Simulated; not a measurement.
**Energy of AlGaN2 along a strain of the cell**

System: AlGaN2 (P1, 4 atoms in the cell).
Method: DFT LDA, scalar-relativistic, plane waves, PAW, no spin polarisation.

The 5 runs differ only in the geometry, by a strain of the cell at fixed fractional positions. Against run 3, the strain is εxx = −0.02 η, εxz = η and εzz = −0.02 η. The structure derives from a Materials Project entry.

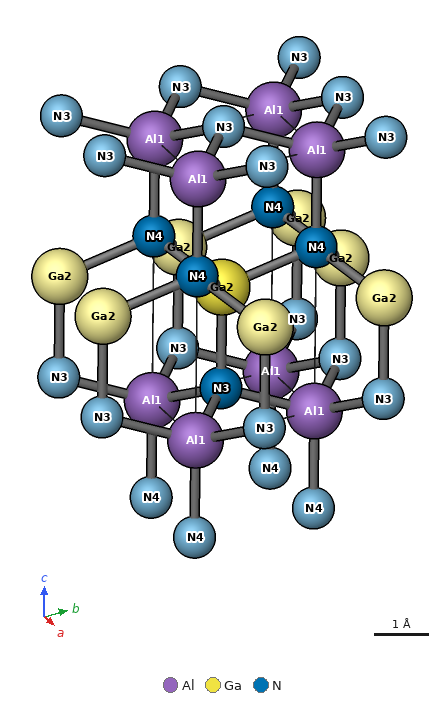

Figure 1. The structure of run 3 (ball-and-stick view of the cell of the calculation, seen slightly off an axis; neighbours outside the cell are drawn fainter; atoms are numbered from 1 in the order of the input).

**Input of run 3**
```yaml
crystal:
  lattice:
    - [3.1452826441, 0.0, 0.0589740496]
    - [-1.572641322, 2.7238946719, -0.0294870248]
    - [0.0955667574, 0.0, 5.09689373]
  atoms:
    - { symbol: Al, position: [0.0, 0.0, 0.99926377] }
    - { symbol: Ga, position: [0.6666666667, 0.3333333333, 0.49717421] }
    - { symbol: "N", position: [0.6666666667, 0.3333333333, 0.11180364] }
    - { symbol: "N", position: [0.0, 0.0, 0.62815839] }
basis:
  ecutwfc: 420
kpoints:
  mp_grid: { grid: [12, 12, 6] }
hamiltonian:
  xc: lda
scf:
  occupations: { method: gaussian, width: 0.05 }
output:
  forces: true
  stress: true
  eigenvalues: true
```

Command:
```bash
dft run input.yaml --threads 1 --pin off --max-ram 2560MiB --backend cpu --events-out ev --progress --plain --runs-dir out
```

Lattice vectors (Å) and fractional positions of run 3:
```
   3.145283    0.000000    0.058974
  -1.572641    2.723895   -0.029487
   0.095567    0.000000    5.096894
Al  0.000000  0.000000  0.999264
Ga  0.666667  0.333333  0.497174
N   0.666667  0.333333  0.111804
N  -0.000000  0.000000  0.628158
```

Run 4 differs from it as follows:
```diff
-    - [3.1452826441, 0.0, 0.0589740496]
-    - [-1.572641322, 2.7238946719, -0.0294870248]
-    - [0.0955667574, 0.0, 5.09689373]
+    - [3.1452826441, 0.0, 0.1769221487]
+    - [-1.572641322, 2.7238946719, -0.0884610744]
+    - [0.2867002723, 0.0, 5.09689373]
```

**Results, with one run withheld**

| run | strain parameter η (%) | free energy per atom, from the lowest run given (meV) | pressure (GPa) | gap on the mesh (eV) |
| --- | --- | --- | --- | --- |
| 1 | −9.3783 | 81.15 | −3.36 | 2.37 |
| 2 | −5.6270 | 16.22 | −4.59 | 2.69 |
| 3 | 0.0000 | 0.00 | −4.89 | 2.81 |
| 4 | 3.7513 | ? | ? | ? |
| 5 | 4.6866 | 60.81 | −3.74 | 2.46 |

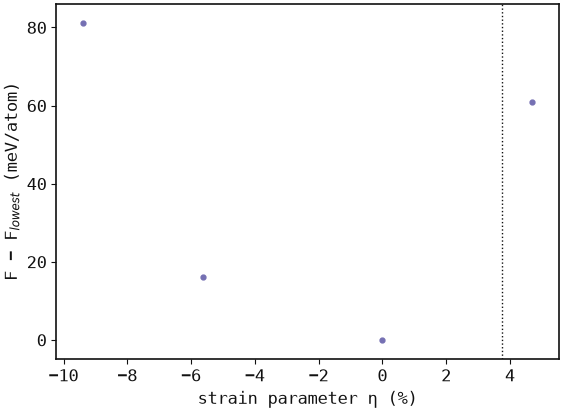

Figure 2. Free energy per atom of the runs given; the dotted line marks run 4.

What should run 4 give?

A quadratic polynomial in the coordinate, fitted to the 4 runs given, misses them by at most 0.01 meV per atom. With x = η + 2.5797, it reads F = −4.6533 − 2.1651 x + 1.5379 x² (meV per atom). At run 4 it gives 43.28 meV per atom, and the run itself gives 43.26. The fit has its minimum at η = −1.8758 %. The gap on the mesh lies between 2.37 eV (run 1) and 2.81 eV (run 3); run 4 has 2.54 eV. These are gaps of this functional on this mesh, which can miss the band edges; they aren't the measured gap.

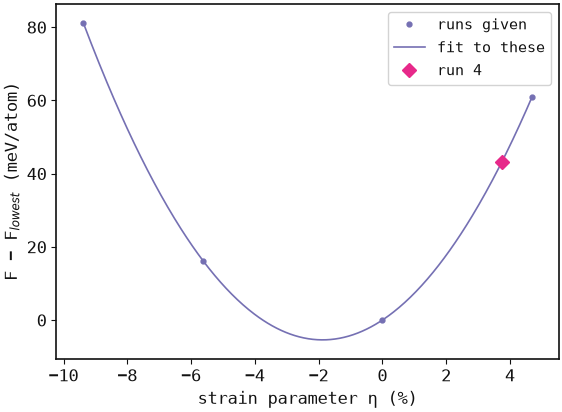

Figure 3. The fit and the withheld run.

**Output, shortened to warnings, some set-up lines, iterations and results (run 4)**
```
Basis set: ecut = 420 eV, 843 PW (Γ)
Symmetry: 1 space group operations
k-points: 436 of 864 (time reversal used)
Initial density: superposition of atomic densities (neutral atoms: chi_scale 0, normalization atom), corrected by the library's trained network
[...]
SCF iter   1: F=—  HF=-4971.727875 eV  |F-HF|=—  |Δ(HF+E_count)|=         —  Δρ=1.17e-2  dr2=6.33e-2  ethr=1.77e-3  ⟨swp⟩=5.1  Hψ=36919  notcnv=0
SCF iter   2: F=—  HF=-4971.709933 eV  |F-HF|=—  |Δ(HF+E_count)|=   1.79e-2  Δρ=3.09e-3  dr2=3.22e-3  ethr=2.44e-4  ⟨swp⟩=2.6  Hψ=13927  notcnv=0
SCF iter   3: F=—  HF=-4971.708831 eV  |F-HF|=—  |Δ(HF+E_count)|=   1.10e-3  Δρ=1.11e-3  dr2=2.10e-4  ethr=1.24e-5  ⟨swp⟩=2.3  Hψ=10555  notcnv=0
SCF iter   4: F=—  HF=-4971.708770 eV  |F-HF|=—  |Δ(HF+E_count)|=   6.12e-5  Δρ=1.98e-4  dr2=1.38e-5  ethr=8.08e-7  ⟨swp⟩=2.6  Hψ=13137  notcnv=0
SCF iter   5: F=—  HF=-4971.708755 eV  |F-HF|=—  |Δ(HF+E_count)|=   1.53e-5  Δρ=5.35e-5  dr2=6.51e-7  ethr=5.29e-8  ⟨swp⟩=2.0  Hψ=13066  notcnv=0
SCF iter   6: F=-4971.708755 eV  HF=-4971.708755 eV  |F-HF|=7.49e-8  |Δ(HF+E_count)|=   4.36e-8  Δρ=9.64e-6  dr2=8.28e-8  ethr=3.85e-10  ⟨swp⟩=5.2  Hψ=35361  notcnv=0
SCF 1 converged in 6 iterations: F = -4971.708755 eV  dr2 = 8.28e-8
SCF converged after 6 iterations
Free energy (F): -4971.708755 eV
Harris-Foulkes:  -4971.708755 eV  (|F-HF|=7.49e-8)
Internal energy: -4971.708755 eV  (E = F + TS)
E sigma→0 (E₀):  -4971.708755 eV
Fermi energy:    9.785383 eV
--- Per-component energies (eV) ---
  E_band       = -5.931650
  E_kinetic    = 405.640896
  E_local      = -2555.460547  (includes V_loc(G=0)·N_el)
  E_nonlocal   = 535.081618
  E_hartree    = 1158.035923
  E_xc         = -228.353857
  E_vxc        = -241.702155  (∫ρ·V_xc dr)
  E_paw        = -2596.981405  (= ΣΔE_a)
  E_vpaw       = -465.559538  (= ΣTr[D̂ρ^β])
  E_aug_tail   = 0.000083  (compensation charges beyond the density's cutoff)
  E_ewald      = -1691.615749
  E_core_change = 1.944285  (= ΣΔE_core)
  E_smearing   = -0.000000  (= −TS)
  E_closure    = -0.000000  (closes the sum)
  Σ components = -4971.708755   (vs F -4971.708755, Δ=0.00e0)
--- Forces (eV/Å), atoms counted from 1 ---
  atom   1  Al     0.46375339    -0.14492272    -0.02622580
  atom   2  Ga     0.66447193     0.18439215    -0.06857427
  atom   3  N     -0.50752099     0.18476521     0.19107883
  atom   4  N     -0.62070831    -0.22423338    -0.09643745
  max |Σ_I F_I| component: 1.59e-4 eV/Å
--- Stress (GPa, compression-positive) ---
       -4.337384       0.244747     -12.925796
        0.244747      -4.431767      -0.009007
      -12.925794      -0.009009      -3.465386
  P = ⅓ Tr σ = -4.0782 GPa (-40.782 kbar)
```

Run times: 5 timed runs behind this (LDA single point; inputs of 4 atoms) took 68 to 86 s of wall time each (median 70 s), on one thread of AMD EPYC (Zen 3). The hosts were shared with other jobs. The program was a development build.
